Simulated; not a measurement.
## What a change does: single-point calculation on Li3Sb

System: Li3Sb (Imm2, 4 atoms in the cell).
Method of the first run: DFT, PBE, dispersion d3bjatm, plane waves, PAW, no spin polarisation.

The structure derives from an entry of the Crystallography Open Database. Text and figures count atoms from 1; the logs count them from 0 in places.

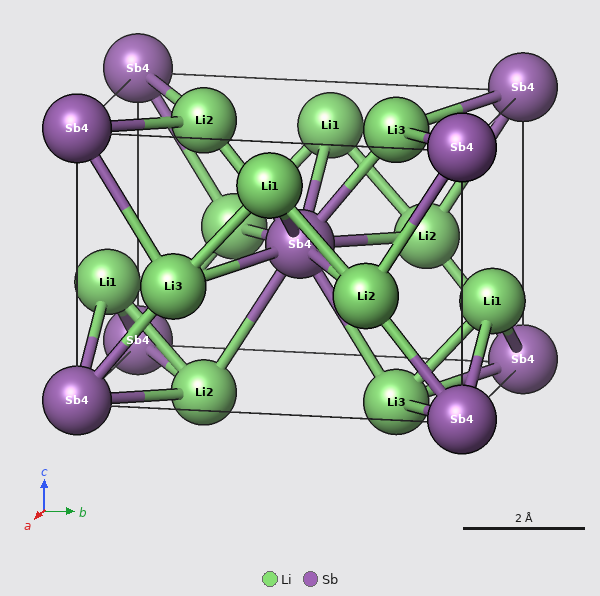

Figure 1. The input geometry (ball-and-stick view of the cell 2 times as large as that of the calculation, set on its symmetry axes, seen slightly off an axis; atoms are numbered from 1 in the order of the input).

### The input, the first run
```yaml
crystal:
  lattice:
    - [0.0, 3.2737522263, 3.2737522263]
    - [3.2737522263, 0.0, 3.2737522263]
    - [3.2737522263, 3.2737522263, 0.0]
  atoms:
    - { symbol: Li, position: [0.5, 0.5, 0.3396335569] }
    - { symbol: Li, position: [0.25, 0.25, 0.2010227841] }
    - { symbol: Li, position: [0.75, 0.75, 0.7010227841] }
    - { symbol: Sb, position: [0.0, 0.0, 0.014723611] }
kpoints:
  mp_grid: { grid: [8, 8, 8] }
hamiltonian:
  xc: pbe
  pseudopotentials: { kind: paw }
  dispersion: d3bjatm
scf:
  occupations: { method: gaussian, width: 0.05 }
output:
  forces: true
  eigenvalues: true
  stress: true
```

Command:
```bash
dft run input.yaml --threads 1 --pin off --max-ram 2048MiB --backend cpu --events-out ev --progress --plain --runs-dir out
```

Hardware: 1 thread of Arm Neoverse N1, 98 GiB of memory available, shared host.

### Output, shortened to warnings, some set-up lines, iterations and results (the first run)
```
Basis set: ecut = 420 eV, 1363 PW (Γ), exchange–correlation on 64×64×64 points (8 copies of the dense FFT grid, shifted against one another)
Symmetry: 4 space group operations
k-points: 95 of 512 (time reversal used)
Initial density: superposition of atomic densities (neutral atoms: chi_scale 0, normalization atom), corrected by the library's trained network
[...]
SCF iter   1: F=—  HF=-7101.929651 eV  |F-HF|=—  |Δ(HF+E_count)|=         —  Δρ=1.63e-3  dr2=3.30e-3  ethr=1.77e-3  ⟨swp⟩=6.2  Hψ=8083  notcnv=0
SCF iter   2: F=—  HF=-7101.927452 eV  |F-HF|=—  |Δ(HF+E_count)|=   2.20e-3  Δρ=7.00e-4  dr2=5.01e-4  ethr=1.37e-5  ⟨swp⟩=2.3  Hψ=3053  notcnv=0
SCF iter   3: F=—  HF=-7101.927509 eV  |F-HF|=—  |Δ(HF+E_count)|=   5.66e-5  Δρ=3.15e-4  dr2=1.30e-4  ethr=2.09e-6  ⟨swp⟩=2.1  Hψ=2369  notcnv=0
SCF iter   4: F=—  HF=-7101.927455 eV  |F-HF|=—  |Δ(HF+E_count)|=   5.33e-5  Δρ=1.13e-4  dr2=7.20e-6  ethr=5.42e-7  ⟨swp⟩=2.0  Hψ=2374  notcnv=0
SCF iter   5: F=—  HF=-7101.927456 eV  |F-HF|=—  |Δ(HF+E_count)|=   9.34e-7  Δρ=3.54e-5  dr2=1.69e-6  ethr=3.00e-8  ⟨swp⟩=2.0  Hψ=2375  notcnv=0
SCF iter   6: F=—  HF=-7101.927455 eV  |F-HF|=—  |Δ(HF+E_count)|=   7.23e-7  Δρ=8.63e-6  dr2=1.10e-7  ethr=7.05e-9  ⟨swp⟩=2.0  Hψ=2372  notcnv=0
SCF iter   7: F=-7101.927455 eV  HF=-7101.927455 eV  |F-HF|=3.39e-9  |Δ(HF+E_count)|=   3.76e-8  Δρ=1.61e-6  dr2=3.62e-9  ethr=4.17e-10  ⟨swp⟩=4.9  Hψ=4562  notcnv=0
SCF 1 converged in 7 iterations: F = -7101.927455 eV  dr2 = 3.62e-9
SCF converged after 7 iterations
Free energy (F): -7101.927455 eV
Harris-Foulkes:  -7101.927455 eV  (|F-HF|=3.39e-9)
Internal energy: -7101.927455 eV  (E = F + TS)
E sigma→0 (E₀):  -7101.927455 eV
Fermi energy:    5.894141 eV
--- Per-component energies (eV) ---
  E_band       = -453.434948
  E_kinetic    = 275.761360
  E_local      = -2193.485760  (includes V_loc(G=0)·N_el)
  E_nonlocal   = 264.230876
  E_hartree    = 938.130526
  E_xc         = -171.882311
  E_vxc        = -139.570655  (∫ρ·V_xc dr)
  E_paw        = -4640.660583  (= ΣΔE_a)
  E_vpaw       = -536.634656  (= ΣTr[D̂ρ^β])
  E_aug_tail   = 0.000040  (compensation charges beyond the density's cutoff)
  E_ewald      = -1572.878834
  E_disp       = -1.142770  (pairwise vdW)
  E_smearing   = -0.000000  (= −TS)
  E_closure    = -0.000000  (closes the sum)
  Σ components = -7101.927455   (vs F -7101.927455, Δ=0.00e0)
--- Forces (eV/Å), atoms counted from 1 ---
  atom   1  Li     0.62555036     0.62555036     0.00000000
  atom   2  Li     0.10373113     0.10373113    -0.03556276
  atom   3  Li     0.10373113     0.10373113     0.03556276
  atom   4  Sb    -0.83303040    -0.83303040     0.00000000
  max |Σ_I F_I| component: 1.78e-5 eV/Å
--- Stress (GPa, compression-positive) ---
        0.281662       2.227265      -0.000000
        2.227265       0.281662       0.000000
        0.000000       0.000000      -0.447735
  P = ⅓ Tr σ = 0.0385 GPa (0.385 kbar)
```

For the second run the input was changed thus:
```diff
+basis:
+  ecutwfc: 520.0
-  dispersion: d3bjatm
```

How does the second run compare with the first run?

The total energies belong to different models, so their difference says nothing on which is more stable or more accurate. The pressure goes from 0.04 to 2.61 GPa. The SCF takes 6 iterations against 7. The plane waves at Γ go from 1363 to 1917.

### Output, shortened to warnings, some set-up lines, iterations and results (the second run)
```
Basis set: ecut = 520 eV, 1917 PW (Γ), exchange–correlation on 72×72×72 points (8 copies of the dense FFT grid, shifted against one another)
Symmetry: 4 space group operations
k-points: 95 of 512 (time reversal used)
Initial density: superposition of atomic densities (neutral atoms: chi_scale 0, normalization atom), corrected by the library's trained network
[...]
SCF iter   1: F=—  HF=-7100.788531 eV  |F-HF|=—  |Δ(HF+E_count)|=         —  Δρ=1.66e-3  dr2=3.35e-3  ethr=1.77e-3  ⟨swp⟩=6.2  Hψ=8205  notcnv=0
SCF iter   2: F=—  HF=-7100.786296 eV  |F-HF|=—  |Δ(HF+E_count)|=   2.24e-3  Δρ=7.19e-4  dr2=4.92e-4  ethr=1.39e-5  ⟨swp⟩=2.5  Hψ=3054  notcnv=0
SCF iter   3: F=—  HF=-7100.786355 eV  |F-HF|=—  |Δ(HF+E_count)|=   5.91e-5  Δρ=3.02e-4  dr2=1.17e-4  ethr=2.05e-6  ⟨swp⟩=2.5  Hψ=2331  notcnv=0
SCF iter   4: F=—  HF=-7100.786306 eV  |F-HF|=—  |Δ(HF+E_count)|=   4.87e-5  Δρ=1.15e-4  dr2=6.71e-6  ethr=4.89e-7  ⟨swp⟩=2.0  Hψ=2374  notcnv=0
SCF iter   5: F=—  HF=-7100.786314 eV  |F-HF|=—  |Δ(HF+E_count)|=   7.54e-6  Δρ=3.25e-5  dr2=1.39e-6  ethr=2.80e-8  ⟨swp⟩=2.0  Hψ=2375  notcnv=0
SCF iter   6: F=-7100.786313 eV  HF=-7100.786313 eV  |F-HF|=6.98e-8  |Δ(HF+E_count)|=   6.02e-7  Δρ=7.62e-6  dr2=8.27e-8  ethr=4.17e-10  ⟨swp⟩=3.8  Hψ=5983  notcnv=0
SCF 1 converged in 6 iterations: F = -7100.786313 eV  dr2 = 8.27e-8
SCF converged after 6 iterations
Free energy (F): -7100.786313 eV
Harris-Foulkes:  -7100.786313 eV  (|F-HF|=6.98e-8)
Internal energy: -7100.786313 eV  (E = F + TS)
E sigma→0 (E₀):  -7100.786313 eV
Fermi energy:    5.894160 eV
--- Per-component energies (eV) ---
  E_band       = -453.448315
  E_kinetic    = 275.711468
  E_local      = -2193.467516  (includes V_loc(G=0)·N_el)
  E_nonlocal   = 264.289291
  E_hartree    = 938.109800
  E_xc         = -171.870217
  E_vxc        = -139.558526  (∫ρ·V_xc dr)
  E_paw        = -4640.679975  (= ΣΔE_a)
  E_vpaw       = -536.651238  (= ΣTr[D̂ρ^β])
  E_aug_tail   = -0.000329  (compensation charges beyond the density's cutoff)
  E_ewald      = -1572.878834
  E_smearing   = -0.000000  (= −TS)
  E_closure    = 0.000000  (closes the sum)
  Σ components = -7100.786313   (vs F -7100.786313, Δ=0.00e0)
--- Forces (eV/Å), atoms counted from 1 ---
  atom   1  Li     0.62480658     0.62480658     0.00000000
  atom   2  Li     0.10454155     0.10454155    -0.03545399
  atom   3  Li     0.10454155     0.10454155     0.03545399
  atom   4  Sb    -0.83408514    -0.83408514     0.00000000
  max |Σ_I F_I| component: 1.95e-4 eV/Å
--- Stress (GPa, compression-positive) ---
        2.858946       2.256355      -0.000000
        2.256355       2.858946       0.000000
       -0.000000       0.000000       2.115300
  P = ⅓ Tr σ = 2.6111 GPa (26.111 kbar)
```

### The two runs side by side

| quantity | the first run | the second run |
| --- | --- | --- |
| outcome | converged | converged |
| free energy per atom (eV) | −1775.4819 | −1775.1966 |
| gap on the mesh (eV) | 0.71 | 0.71 |
| pressure (GPa) | 0.04 | 2.61 |
| largest force (eV/Å) | 1.178 | 1.180 |
| SCF iterations | 7 | 6 |
| irreducible k-points | 95 | 95 |
| plane waves at Γ | 1363 | 1917 |
| wall time (shared host) | 22 s | 25 s |
